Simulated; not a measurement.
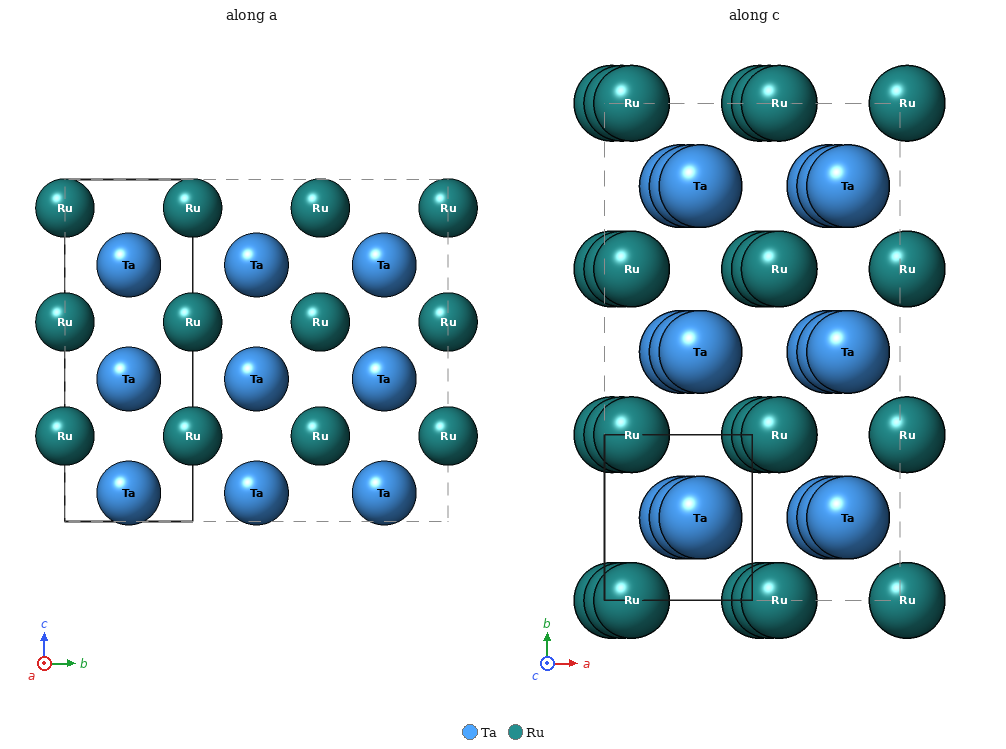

The crystal in a spheres-only representation, seen along the a axis and along the c axis. Shown are 2×3×1 repeats of the conventional unit cell, one of them outlined in solid lines.

TaRu, space group Pm (No. 6), a = 3.02 Å, b = 3.39 Å, c = 9.09 Å, α = 90.00°, β = 93.81°, γ = 90.00°.

Electronic-structure method: DFT PBEsol, scalar-relativistic, plane waves, PAW. Parameters: an energy cutoff of 420 eV, k-points about 0.11 Å⁻¹ apart, Gaussian smearing of 0.15 eV, no spin polarisation.

### Metal or not?

No gap: in this calculation bands cross the Fermi level.

### Would the cell expand or shrink if it could?

The computed pressure is 3.5 GPa (compressed: it would expand). The stress isn't hydrostatic: its largest component is 5.7 GPa in size.

The initial geometry was a structure as deposited in the Crystallography Open Database. The cell was then strained or its atoms displaced on purpose. The program was used for an electronic-structure calculation on it.

At this level of theory the run's own cell isn't at rest (forces up to 2.0 eV/Å), so its distances can differ from those at equilibrium, the more so the softer the solid.

Timing: the PBEsol single point behind this (6 atoms in its input) took 2.8 min (wall time) on 2 threads of Arm Neoverse V1, with a peak memory of 1.9 GiB. The command was `dft run input.yaml --threads 2 --pin off --max-ram 5120MiB --backend cpu --events-out ev --progress --plain --runs-dir out`. The host was shared, so the time is rough. The program was a development build.
